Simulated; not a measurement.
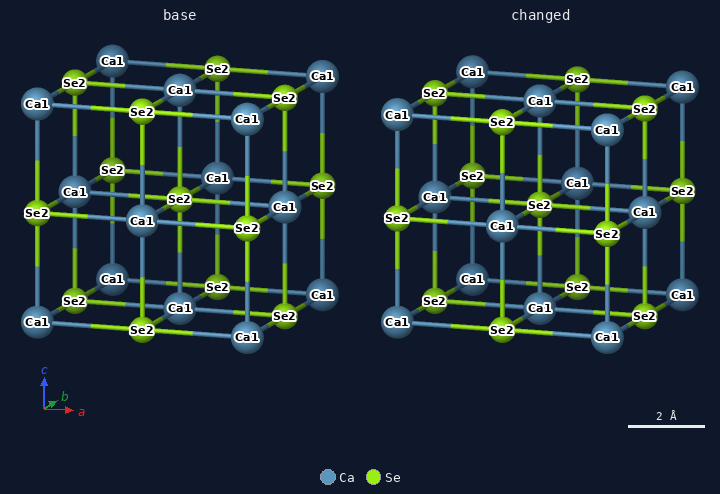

Left: a crystal of CaSe (built on the measured structure type) at its r2SCAN-relaxed geometry. Right: the same structure after one change, at the same scale. Style: ball-and-stick. Shown: the conventional cell (4 times the calculation's cell), slightly off an axis. Lengths and directions refer to the drawn axes.

These are results of an electronic-structure code, DFT, HSE06, plane waves, PAW, not measurements. Set-up: plane-wave cutoff 420 eV; k-point mesh 6 × 6 × 6; occupations fixed; no spin polarisation.

Q: What was changed?

A: The cell is strained by −4.9 % along c and none across it (volume −4.9 %). The atoms were relaxed with r2SCAN under that strain, and this is a single point on that geometry.

Q: How do the computed properties respond?

A: It costs 28.7 meV per atom. Pressure: 0.2 GPa before, 3.4 GPa after. The principal stresses (compression positive) are 7.8 GPa along c and 1.2 GPa across it. All forces vanish by symmetry. Some distances before and after: Ca–Se 2.968 → 2.823 to 2.968 Å. The space group (tolerance 0.01 Å) goes from Fm-3m (No. 225) to I4/mmm (No. 139).

Of two timed runs behind this (HSE06 single point; inputs of 2 atoms), the shorter needed 39 s of wall time and the longer 55 s, on 4 threads of Intel Xeon Platinum 8488C (Sapphire Rapids). The hosts were shared with other jobs. The program was a development build.
